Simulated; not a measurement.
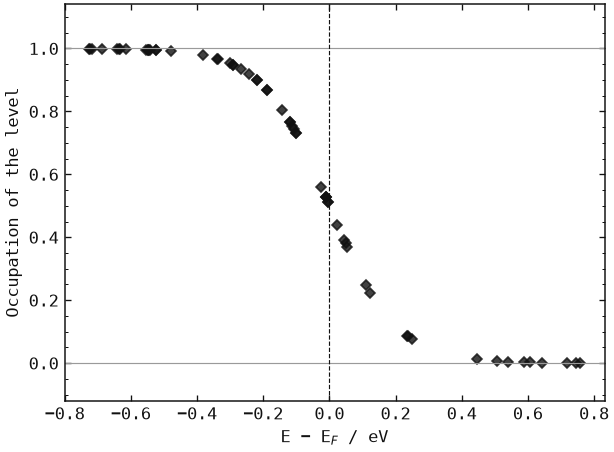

Occupations of the one-electron levels of the k mesh against their energy, from a run on Ti3Si, space group Fm-3m, 4 atoms in the cell, with the program.

Q: Name the smearing function and its width.

A: Fermi-Dirac smearing with a width of 0.1 eV. The occupations stay between 0 and 1 and have long exponential tails; the slope at the Fermi level is 1/(4 × width).

Cost: the run behind this (4 atoms in its input) needed 7.3 s of wall time on one thread of Arm Neoverse V2. The host was shared, so the time is rough. The program was a development build.
